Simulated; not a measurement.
Read the following structure.

```cif
data_structure
_symmetry_space_group_name_H-M 'P 1'
_symmetry_Int_Tables_number 1
_cell_length_a 3.2512
_cell_length_b 3.2512
_cell_length_c 5.5857
_cell_angle_alpha 73.080
_cell_angle_beta 73.080
_cell_angle_gamma 60.000
_cell_volume 48.16
loop_
_atom_site_label
_atom_site_type_symbol
_atom_site_fract_x
_atom_site_fract_y
_atom_site_fract_z
_atom_site_occupancy
Co1 Co 0.00000 0.00000 0.00000 1
Co2 Co 0.50000 0.50000 0.50000 1
O1 O 0.62435 0.62435 0.12696 1
O2 O 0.12435 0.12435 0.62696 1
```

Question: Before looking at a picture, describe the arrangement of atoms.

Answer: Chemical formula CoO. Strictly the space group is R3m (No. 160, within 0.01 Å). It is a distorted form of a face-centred cubic structure, space group F-43m (No. 216) within 0.25 Å: zinc blende (sphalerite type). Cell content 2 Co, 2 O; Z = 2. The polyhedra are CoO4 tetrahedra; they share corners. Co is linked to four O in a tetrahedral arrangement at 1.96 to 1.99 Å. The coordination shell of O holds four Co in a tetrahedral arrangement at 1.96 to 1.99 Å. The bonds build a three-dimensional framework.

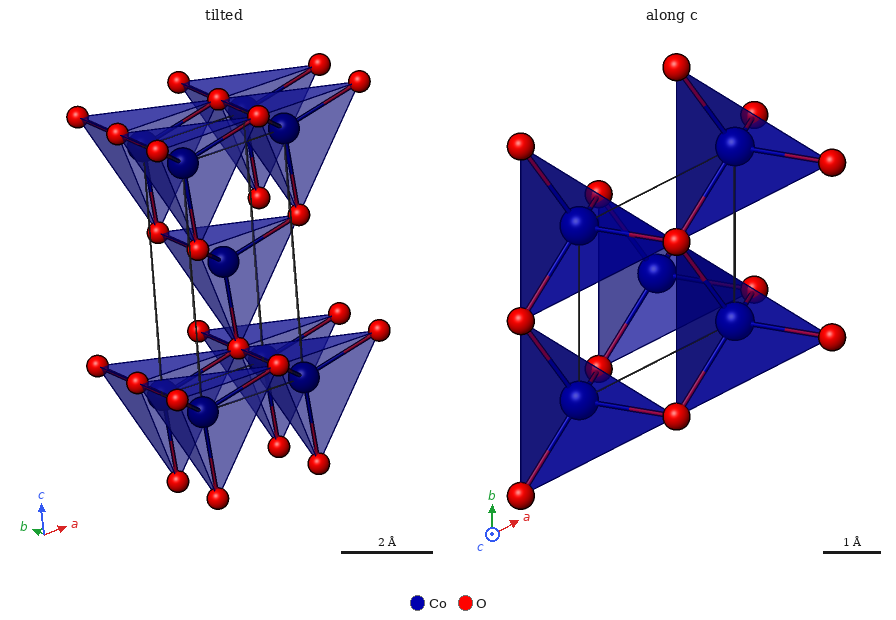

A polyhedral rendering, viewed slightly off an axis and along the c axis. Lines trace the edges of the unit cell. Some neighbours outside the box are added. Colours: cobalt blue, oxygen red.

The model was built from a structure listed in the Materials Project. Earlier steps of the study may have refined or changed the cell and positions. The program was used for an electronic-structure calculation on it.

Time and hardware: the r2SCAN+U single point behind this (4 atoms in its input) took 2.7 min of wall time on one thread of Intel Xeon 6975P-C (Granite Rapids), with a peak memory of 1.4 GiB. The command was `dft run input.yaml --threads 1 --pin off --max-ram 2560MiB --backend cpu --events-out ev --progress --plain --runs-dir out`. The host was shared with other jobs. The program was a development build.
